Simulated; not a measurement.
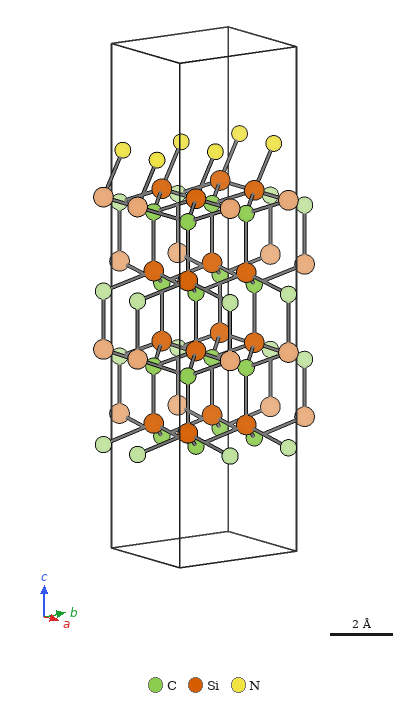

The starting structure (ball-and-stick view of the 2 × 2 repeat of the cell, with the vacuum cut short, seen slightly off an axis; neighbours outside the cell are drawn fainter). An atom can appear more than once, as a periodic image.

## Run report: Si₄C₄N, geometry relaxation (part 1 of 3)

Si₄C₄N (slab, 9 atoms in the cell), computed with DFT LDA, scalar-relativistic, plane waves, PAW, PAW set soft_1, spin-polarised.

The structure derives from an entry of the Crystallography Open Database. The input holds or restrains some coordinates. Forces given for the steps count only the free coordinates. Figures and captions count atoms from 1; the log counts them from 0 in places.

Input file:
```yaml
crystal:
  lattice:
    - [3.0563072981, 0.0, 0.0]
    - [-1.5281536491, 2.646839762, 0.0]
    - [0.0, 0.0, 23.6379955727]
  atoms:
    - { symbol: C, position: [0.3333333333, 0.6666666667, 0.1692190858] }
    - { symbol: Si, position: [0.6666666667, 0.3333333333, 0.19557738] }
    - { symbol: C, position: [0.6666666667, 0.3333333333, 0.2753264155] }
    - { symbol: Si, position: [0.3333333333, 0.6666666667, 0.3016847098] }
    - { symbol: C, position: [0.3333333333, 0.6666666667, 0.3826346385] }
    - { symbol: Si, position: [0.6666666667, 0.3333333333, 0.4074695388] }
    - { symbol: C, position: [0.6666666667, 0.3333333333, 0.4898182627] }
    - { symbol: Si, position: [0.3333333333, 0.6666666667, 0.5134951284] }
    - { symbol: "N", position: [0.3333333333, 1.0, 0.5748906854], spin: 3.0 }
basis:
  ecutwfc: 420
kpoints:
  mp_grid: { grid: [9, 9, 1] }
hamiltonian:
  xc: lda
  pseudopotentials: { kind: paw, paw: { folder: soft_1 } }
scf:
  occupations: { method: gaussian, width: 0.05 }
output:
  forces: true
  eigenvalues: true
  populations: true
  write_density: true
  write_potential: true
  elf: true
  volumetric_format: npy
magnetization:
  spin_polarized: true
relax:
  adjacent_minimum: "off"
  f_tol: 0.025
  max_steps: 16
  constraints: [{ sites: [0, 1, 2, 3, 4, 5, 6, 7] }, { sites: [8], fix: xy }]
efield:
  axis: 3
  dipole_correction: true
  ramp_width: 0.04
```

Run as:
```bash
dft run input.yaml --threads 1 --pin off --max-ram 3072MiB --backend cpu --events-out ev --progress --plain --runs-dir out
```

The program's output:
```
Warning: [file] the record states the generating functional pbe (its physics header spells it `PBE`), which answers neither for hamiltonian.xc's functional nor for the lda family's — results may be inconsistent (PPs are generated against a specific XC)
Warning: [file] the record states the generating functional pbe (its physics header spells it `PBE`), which answers neither for hamiltonian.xc's functional nor for the lda family's — results may be inconsistent (PPs are generated against a specific XC)
Warning: [file] the record states the generating functional pbe (its physics header spells it `PBE`), which answers neither for hamiltonian.xc's functional nor for the lda family's — results may be inconsistent (PPs are generated against a specific XC)
Engine: dft, aarch64-unknown-linux-gnu
Pseudopotentials: kind: paw
Pseudopotential: C, paw, valence charge 4, recommended cutoff 420 eV (normal), [file]
Pseudopotential: Si, paw, valence charge 4, recommended cutoff 420 eV (normal), [file]
Pseudopotential: N, paw, valence charge 5, recommended cutoff 420 eV (normal), [file]
Functional definition: SPW92
  exchange = slater_x
  correlation = pw_c
Crystal: 9 atoms, lattice volume = 191.221 Å³
Basis set: ecut = 420 eV, 3703 PW (Γ)
Bands: 29, of which v1, the nominal top of the filled ones, is band 19 counted from 1 (18 counted from 0)
Symmetry: 1 space group operations
k-points: 41 of 81 (time reversal used)
Non-local potential: C, projectors of the file, l = 0: 2, l = 1: 2, l = 2: 1
Non-local potential: Si, projectors of the file, l = 0: 2, l = 1: 2, l = 2: 1
Non-local potential: N, projectors of the file, l = 0: 2, l = 1: 2, l = 2: 1
PAW form: soft (Blöchl's): semilocal exchange-correlation on the pseudo side does not see the compensation charge
PAW frozen core: C, regenerated for the run's functional, and the local potential with it (the file was generated under x = pbe(κ = 0.804, μ = 0.2195149727645171), c = pbe(β = 0.06672455060314922))
PAW frozen core: Si, regenerated for the run's functional, and the local potential with it (the file was generated under x = pbe(κ = 0.804, μ = 0.2195149727645171), c = pbe(β = 0.06672455060314922))
PAW frozen core: N, regenerated for the run's functional, and the local potential with it (the file was generated under x = pbe(κ = 0.804, μ = 0.2195149727645171), c = pbe(β = 0.06672455060314922))
PAW one-centre angular grid: C, 110 points (default); XC on 64 Gauss nodes
PAW one-centre angular grid: Si, 110 points (default); XC on 64 Gauss nodes
PAW one-centre angular grid: N, 110 points (default); XC on 64 Gauss nodes
Initial density: superposition of atomic densities (neutral atoms: chi_scale 0, normalization atom)
Starting moments: Σ|m| = 3 μB on 1 of 9 sites
Initial wavefunctions: pseudopotential atomic-orbital guess
Functional: x = slater, c = lda
SCF iter   1: F=—  HF=-3782.264912 eV  |F-HF|=—  |Δ(HF+E_count)|=         —  Δρ=5.30e-2 (↑5.30e-2 ↓5.06e-2)  dr2=4.15e1  dr2_m=2.71e-1  M=2.457 μB ∫|m|=2.510 μB  β_m=0.30  ethr=3.10e-3  p=-0.000 e·Å  D=-4.77e-7 V/Å  ΔV_dip=0.00 eV  dr2_dipole=1.36e1  V_vac-E_F(+/−)=9.58/9.58 eV  ⟨swp⟩=11.2  Hψ=17833  notcnv=0  defer=37
efield: sawtooth ramp at fractional position 0.8521 (placed from the atoms, in the widest stretch of the axis that holds none; the zero of the levels goes with the place), width 0.0400; the density the first Hamiltonian is built on has a dipole p = -0.000 e·Å; the dipole correction subtracts the counter field D = -4.77e-7 V/Å, which shifts the + side's vacuum level by +0.00 eV against the − side's; the planar-averaged density in the ramp window peaks in size at 1.5e-6 e/Å³
preconditioner: auto → LDOS  [metal: Δε(μ)=0.020 eV  Ē_g=12.416 eV  σ=0.050 eV  W_gap=0.22  n_scr=14 (ndim 8)  ℏωp=16.3 eV  f_vac=0.457  D(μ)=3.96/eV (n_scr^D=14)]
spin=Collinear: LDOS preconditioning applied to the charge; magnetization (m = ρ↑ − ρ↓) channel mixes plain (no charge-response kernel on spin).
SCF iter   2: F=—  HF=-3777.062631 eV  |F-HF|=—  |Δ(HF+E_count)|=    5.20e0  Δρ=3.06e-2 (↑3.06e-2 ↓2.92e-2)  dr2=9.44e0  dr2_m=3.05e-1  M=2.194 μB ∫|m|=2.340 μB  β_m=0.30  ethr=3.10e-3  p=0.013 e·Å  D=1.22e-2 V/Å  ΔV_dip=-0.29 eV  dr2_dipole=2.00e0  V_vac-E_F(+/−)=8.75/9.04 eV  ⟨swp⟩=3.1  Hψ=5370  notcnv=0  defer=403  κ⁻¹=1.0e0(r=1)
SCF iter   3: F=—  HF=-3775.413079 eV  |F-HF|=—  |Δ(HF+E_count)|=    1.65e0  Δρ=2.12e-2 (↑1.68e-2 ↓2.12e-2)  dr2=3.07e0  dr2_m=4.50e-1  M=1.646 μB ∫|m|=2.046 μB  β_m=0.30  ethr=3.10e-3  p=0.024 e·Å  D=2.26e-2 V/Å  ΔV_dip=-0.53 eV  dr2_dipole=1.64e0  V_vac-E_F(+/−)=7.84/8.38 eV  ⟨swp⟩=3.6  Hψ=4935  notcnv=0  defer=396  κ⁻¹=8.4e-3(r=2)
SCF iter   4: F=—  HF=-3775.615574 eV  |F-HF|=—  |Δ(HF+E_count)|=   2.02e-1  Δρ=1.96e-2 (↑1.44e-2 ↓1.96e-2)  dr2=4.73e0  dr2_m=3.06e-1  M=1.353 μB ∫|m|=2.146 μB  β_m=0.30  ethr=3.10e-3  p=0.023 e·Å  D=2.16e-2 V/Å  ΔV_dip=-0.51 eV  dr2_dipole=2.82e0  V_vac-E_F(+/−)=7.96/8.47 eV  ⟨swp⟩=1.5  Hψ=2806  notcnv=0  defer=348  κ⁻¹=1.2e-3(r=3)
SCF iter   5: F=—  HF=-3775.692360 eV  |F-HF|=—  |Δ(HF+E_count)|=   7.68e-2  Δρ=2.34e-2 (↑1.08e-2 ↓2.34e-2)  dr2=1.35e1  dr2_m=3.67e-1  M=0.822 μB ∫|m|=2.132 μB  β_m=0.30  ethr=3.10e-3  p=0.030 e·Å  D=2.82e-2 V/Å  ΔV_dip=-0.67 eV  dr2_dipole=1.01e1  V_vac-E_F(+/−)=7.04/7.70 eV  ⟨swp⟩=3.8  Hψ=4200  notcnv=0  defer=351  κ⁻¹=6.4e-4(r=4)
SCF iter   6: F=—  HF=-3775.896825 eV  |F-HF|=—  |Δ(HF+E_count)|=   2.04e-1  Δρ=2.15e-2 (↑9.43e-3 ↓2.15e-2)  dr2=1.75e1  dr2_m=2.02e-1  M=0.802 μB ∫|m|=2.040 μB  β_m=0.30  ethr=3.10e-3  p=0.031 e·Å  D=2.89e-2 V/Å  ΔV_dip=-0.68 eV  dr2_dipole=1.31e1  V_vac-E_F(+/−)=7.04/7.72 eV  ⟨swp⟩=1.3  Hψ=3041  notcnv=0  defer=325  κ⁻¹=5.2e-5(r=5)
SCF iter   7: F=—  HF=-3776.001097 eV  |F-HF|=—  |Δ(HF+E_count)|=   1.04e-1  Δρ=1.96e-2 (↑9.77e-3 ↓1.96e-2)  dr2=2.01e1  dr2_m=1.04e-1  M=0.802 μB ∫|m|=1.970 μB  β_m=0.30  ethr=3.10e-3  p=0.031 e·Å  D=2.95e-2 V/Å  ΔV_dip=-0.70 eV  dr2_dipole=1.50e1  V_vac-E_F(+/−)=7.08/7.78 eV  ⟨swp⟩=1.0  Hψ=2021  notcnv=0  defer=325  κ⁻¹=1.1e-5(r=6)
SCF iter   8: F=—  HF=-3776.025545 eV  |F-HF|=—  |Δ(HF+E_count)|=   2.44e-2  Δρ=1.84e-2 (↑1.11e-2 ↓1.84e-2)  dr2=1.91e1  dr2_m=5.78e-2  M=0.749 μB ∫|m|=1.930 μB  β_m=0.90  ethr=3.10e-3  p=0.023 e·Å  D=2.19e-2 V/Å  ΔV_dip=-0.52 eV  dr2_dipole=1.41e1  V_vac-E_F(+/−)=7.20/7.72 eV  ⟨swp⟩=1.1  Hψ=2042  notcnv=0  defer=325
Mixer restart at iter 8: flushing history
spin-set hold released at iteration 8 (site moments contracting): the magnetisation degrees of freedom join the quasi-Newton model from the next iteration; the mixer history was flushed
SCF iter   9: F=—  HF=-3775.774571 eV  |F-HF|=—  |Δ(HF+E_count)|=   2.51e-1  Δρ=1.07e-2 (↑1.07e-2 ↓1.06e-2)  dr2=5.45e0  dr2_m=5.52e-2  M=0.325 μB ∫|m|=2.130 μB  β_m=0.55  ethr=3.10e-3  p=-0.002 e·Å  D=-1.72e-3 V/Å  ΔV_dip=0.04 eV  dr2_dipole=3.86e0  V_vac-E_F(+/−)=7.68/7.63 eV  ⟨swp⟩=1.6  Hψ=2966  notcnv=0  defer=323
density mixer auto → msr1: a metal under ldos (density of states about μ 1.05 of a free-electron gas's, 14 screened modes)
SCF iter  10: F=—  HF=-3775.646695 eV  |F-HF|=—  |Δ(HF+E_count)|=   1.28e-1  Δρ=4.29e-3 (↑4.29e-3 ↓3.68e-3)  dr2=2.89e-1  dr2_m=1.49e-2  M=0.215 μB ∫|m|=2.220 μB  β_m=0.60  ethr=3.10e-3  p=-0.043 e·Å  D=-4.10e-2 V/Å  ΔV_dip=0.97 eV  dr2_dipole=2.03e-1  V_vac-E_F(+/−)=7.98/7.01 eV  ⟨swp⟩=2.6  Hψ=2895  notcnv=0  defer=332
SCF iter  11: F=—  HF=-3775.643034 eV  |F-HF|=—  |Δ(HF+E_count)|=   3.66e-3  Δρ=3.40e-3 (↑3.22e-3 ↓3.40e-3)  dr2=2.23e-2  dr2_m=1.40e-2  M=0.345 μB ∫|m|=2.221 μB  β_m=0.80  ethr=7.81e-4  p=-0.064 e·Å  D=-6.02e-2 V/Å  ΔV_dip=1.42 eV  dr2_dipole=4.60e-4  V_vac-E_F(+/−)=8.04/6.62 eV  ⟨swp⟩=2.2  Hψ=3387  notcnv=0  defer=347
SCF iter  12: F=—  HF=-3775.656942 eV  |F-HF|=—  |Δ(HF+E_count)|=   1.39e-2  Δρ=2.03e-3 (↑1.20e-3 ↓2.03e-3)  dr2=6.85e-2  dr2_m=3.19e-3  M=0.465 μB ∫|m|=2.272 μB  β_m=0.80  ethr=6.02e-5  p=-0.071 e·Å  D=-6.76e-2 V/Å  ΔV_dip=1.60 eV  dr2_dipole=4.38e-2  V_vac-E_F(+/−)=8.05/6.45 eV  ⟨swp⟩=2.4  Hψ=4086  notcnv=0  defer=362
SCF iter  13: F=—  HF=-3775.657820 eV  |F-HF|=—  |Δ(HF+E_count)|=   8.78e-4  Δρ=1.41e-3 (↑1.16e-3 ↓1.41e-3)  dr2=1.01e-2  dr2_m=2.17e-3  M=0.498 μB ∫|m|=2.346 μB  β_m=0.84  ethr=6.02e-5  p=-0.071 e·Å  D=-6.71e-2 V/Å  ΔV_dip=1.59 eV  dr2_dipole=3.85e-3  V_vac-E_F(+/−)=8.00/6.42 eV  ⟨swp⟩=2.6  Hψ=3478  notcnv=0  defer=362
SCF iter  14: F=—  HF=-3775.659594 eV  |F-HF|=—  |Δ(HF+E_count)|=   1.77e-3  Δρ=1.29e-3 (↑1.29e-3 ↓5.77e-4)  dr2=2.58e-2  dr2_m=1.07e-3  M=0.497 μB ∫|m|=2.411 μB  β_m=0.92  ethr=2.72e-5  p=-0.070 e·Å  D=-6.65e-2 V/Å  ΔV_dip=1.57 eV  dr2_dipole=1.69e-2  V_vac-E_F(+/−)=7.99/6.42 eV  ⟨swp⟩=1.7  Hψ=3181  notcnv=0  defer=362  recentre
SCF iter  15: F=—  HF=-3775.660413 eV  |F-HF|=—  |Δ(HF+E_count)|=   8.19e-4  Δρ=1.38e-3 (↑6.79e-4 ↓1.38e-3)  dr2=5.03e-2  dr2_m=7.12e-4  M=0.504 μB ∫|m|=2.450 μB  β_m=0.72  ethr=2.72e-5  p=-0.070 e·Å  D=-6.66e-2 V/Å  ΔV_dip=1.58 eV  dr2_dipole=3.48e-2  V_vac-E_F(+/−)=7.99/6.41 eV  ⟨swp⟩=2.3  Hψ=3491  notcnv=0  defer=362
SCF iter  16: F=—  HF=-3775.659064 eV  |F-HF|=—  |Δ(HF+E_count)|=   1.35e-3  Δρ=1.11e-3 (↑4.36e-4 ↓1.11e-3)  dr2=2.55e-2  dr2_m=7.06e-4  M=0.508 μB ∫|m|=2.440 μB  β_m=0.78  ethr=2.72e-5  p=-0.071 e·Å  D=-6.71e-2 V/Å  ΔV_dip=1.59 eV  dr2_dipole=1.88e-2  V_vac-E_F(+/−)=7.99/6.40 eV  ⟨swp⟩=1.4  Hψ=2672  notcnv=0  defer=362
SCF iter  17: F=—  HF=-3775.659458 eV  |F-HF|=—  |Δ(HF+E_count)|=   3.95e-4  Δρ=3.91e-4 (↑1.35e-4 ↓3.91e-4)  dr2=4.98e-3  dr2_m=6.75e-5  M=0.509 μB ∫|m|=2.412 μB  β_m=0.84  ethr=2.72e-5  p=-0.072 e·Å  D=-6.79e-2 V/Å  ΔV_dip=1.61 eV  dr2_dipole=3.58e-3  V_vac-E_F(+/−)=8.00/6.39 eV  ⟨swp⟩=1.1  Hψ=2112  notcnv=0  defer=362
SCF iter  18: F=—  HF=-3775.659482 eV  |F-HF|=—  |Δ(HF+E_count)|=   2.39e-5  Δρ=6.54e-5 (↑3.04e-5 ↓6.54e-5)  dr2=4.63e-5  dr2_m=2.24e-6  M=0.509 μB ∫|m|=2.394 μB  β_m=0.77  ethr=1.35e-5  p=-0.072 e·Å  D=-6.82e-2 V/Å  ΔV_dip=1.61 eV  dr2_dipole=3.23e-5  V_vac-E_F(+/−)=8.00/6.39 eV  ⟨swp⟩=1.4  Hψ=2438  notcnv=0  defer=362
iter 19 did not close the SCF: its close was put off for the exchange–correlation potential of the local minority spin (scf_convergence_deferred on its scf_iter line)
SCF iter  19: F=-3775.659463 eV  HF=-3775.659469 eV  |F-HF|=5.60e-6  |Δ(HF+E_count)|=   1.37e-5  Δρ=2.16e-5 (↑2.16e-5 ↓1.63e-5)  dr2=5.72e-6  dr2_m=4.06e-7  M=0.509 μB ∫|m|=2.392 μB  β_m=0.89  ethr=4.22e-8  p=-0.072 e·Å  D=-6.84e-2 V/Å  ΔV_dip=1.62 eV  dr2_dipole=2.50e-6  V_vac-E_F(+/−)=8.01/6.39 eV  ⟨swp⟩=26.5  Hψ=32099  notcnv=0
iter 20 did not close the SCF: its close was put off for an unfilled level that stood over its bar (scf_convergence_deferred on its scf_iter line)
SCF iter  20: F=-3775.659470 eV  HF=-3775.659470 eV  |F-HF|=1.41e-7  |Δ(HF+E_count)|=   1.20e-6  Δρ=7.68e-6 (↑4.67e-6 ↓7.68e-6)  dr2=6.59e-7  dr2_m=2.14e-8  M=0.509 μB ∫|m|=2.392 μB  β_m=0.85  ethr=1.54e-8  p=-0.072 e·Å  D=-6.83e-2 V/Å  ΔV_dip=1.61 eV  dr2_dipole=1.24e-7  V_vac-E_F(+/−)=8.01/6.39 eV  ⟨swp⟩=13.1  Hψ=20803  notcnv=0
iter 21 did not close the SCF: its close was put off for an unfilled level that stood over its bar (scf_convergence_deferred on its scf_iter line)
SCF iter  21: F=-3775.659470 eV  HF=-3775.659470 eV  |F-HF|=8.54e-8  |Δ(HF+E_count)|=   4.02e-7  Δρ=3.20e-6 (↑3.20e-6 ↓2.91e-6)  dr2=1.81e-7  dr2_m=1.59e-9  M=0.509 μB ∫|m|=2.392 μB  β_m=0.81  ethr=1.78e-9  p=-0.072 e·Å  D=-6.83e-2 V/Å  ΔV_dip=1.61 eV  dr2_dipole=5.97e-8  V_vac-E_F(+/−)=8.01/6.39 eV  ⟨swp⟩=11.0  Hψ=18973  notcnv=0
iter 22 did not close the SCF: its close was put off for an unfilled level that stood over its bar (scf_convergence_deferred on its scf_iter line)
SCF iter  22: F=-3775.659470 eV  HF=-3775.659470 eV  |F-HF|=4.48e-9  |Δ(HF+E_count)|=   1.09e-7  Δρ=1.05e-6 (↑1.05e-6 ↓1.04e-6)  dr2=2.14e-8  dr2_m=6.27e-10  M=0.509 μB ∫|m|=2.392 μB  β_m=0.80  ethr=4.89e-10  p=-0.072 e·Å  D=-6.83e-2 V/Å  ΔV_dip=1.61 eV  dr2_dipole=7.76e-10  V_vac-E_F(+/−)=8.01/6.39 eV  ⟨swp⟩=9.9  Hψ=17729  notcnv=0
SCF iter  23: F=-3775.659470 eV  HF=-3775.659470 eV  |F-HF|=2.59e-10  |Δ(HF+E_count)|=   1.20e-8  Δρ=2.64e-7 (↑2.53e-7 ↓2.64e-7)  dr2=1.42e-9  dr2_m=3.51e-11  M=0.509 μB ∫|m|=2.392 μB  ethr=5.77e-11  p=-0.072 e·Å  D=-6.83e-2 V/Å  ΔV_dip=1.61 eV  dr2_dipole=3.10e-11  V_vac-E_F(+/−)=8.01/6.39 eV  ⟨swp⟩=8.7  Hψ=16196  notcnv=0
SCF 1 converged in 23 iterations: F = -3775.659470 eV  dr2 = 1.42e-9
  greatest PAW one-centre occupation: 0.843 electrons in one spin orbital (limit 2), on the N atom at site 8 (counted from 0), in its partial waves of l = 0
relax step   1: F+E_penalty+E_count = -3775.65947039 eV  Δ(F+E_penalty+E_count) = +0.000e0 eV  max|allowed force component| = 5.015e-1 eV/Å  Δτ_max = 0.0000 Å  (23 SCF iters, dr2 threshold 1.56e-5 eV, accepted)
Initial density: handed on by an earlier stage of this run
Starting moments: Σ|m| = 3 μB on 1 of 9 sites; this step starts from the density that it was given
Initial wavefunctions: those handed on with the density
iter 1 solved again at ethr=1.00e-5 eV; its pass at ethr=3.10e-3 eV (dr2=3.72e-3 eV) is discarded
```

The LDA relaxation behind this (9 atoms in its input) took 7.7 min (wall time) on one thread of Arm Neoverse V2, with a peak memory of 0.62 GiB. The host was shared with other jobs. The program was a development build.
